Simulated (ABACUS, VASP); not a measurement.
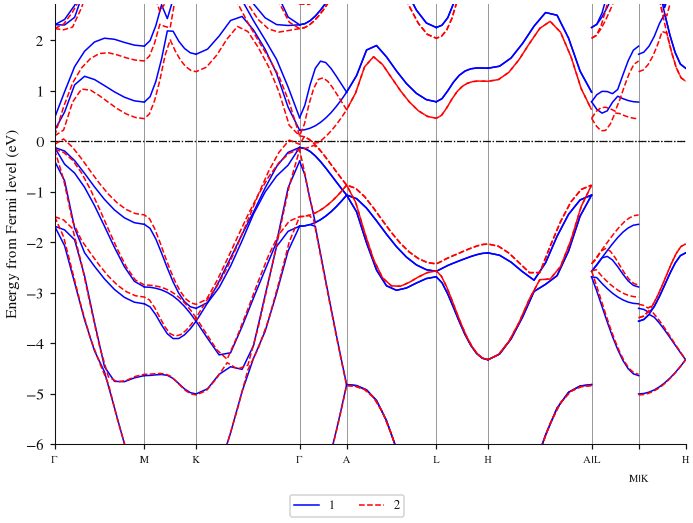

Band structures of hexagonal-diamond (lonsdaleite-type) Ge, space group P6_3/mmc (No. 194), 4 atoms in the cell (a = 3.998 Å, c = 6.599 Å (hexagonal axes)), by two methods on the same cell. Each is counted from its own Fermi level.

> Which curve is which? The methods: TB-mBJ (VASP), PBEsol (ABACUS).

1 is TB-mBJ (VASP); 2 is PBEsol (ABACUS). TB-mBJ (VASP) gives a gap of 0.34 eV along the path and PBEsol (ABACUS) gives a metal.

Settings. TB-mBJ (VASP): VASP PAW PBE potentials, release 64 (Ge_d), no spin polarisation, no spin-orbit coupling, 8×8×4 k mesh, 520 eV cutoff, Gaussian smearing of 0.02 eV (VASP). PBEsol (ABACUS): PseudoDojo NC SR 0.4.1 PBEsol standard, no spin polarisation, no spin-orbit coupling, 1075 eV cutoff, Fermi-Dirac smearing of 0.05 eV (ABACUS).

Bands are joined in order of energy. The two runs differ in program as well. This isn't the form of Ge at room conditions, which is diamond. PBEsol (ABACUS): the density is read from an earlier self-consistent run, whose mesh may be coarse. TB-mBJ (VASP): the PAW data sets were made with another functional. Spin-orbit coupling is left out, which matters for Ge. TB-mBJ (VASP): this is a model potential built to give gaps, with no total energy.

Wall times: ABACUS, 49 s on 4 MPI ranks of Intel Xeon Platinum 8375C (Ice Lake). The hosts were shared, so the times are rough.
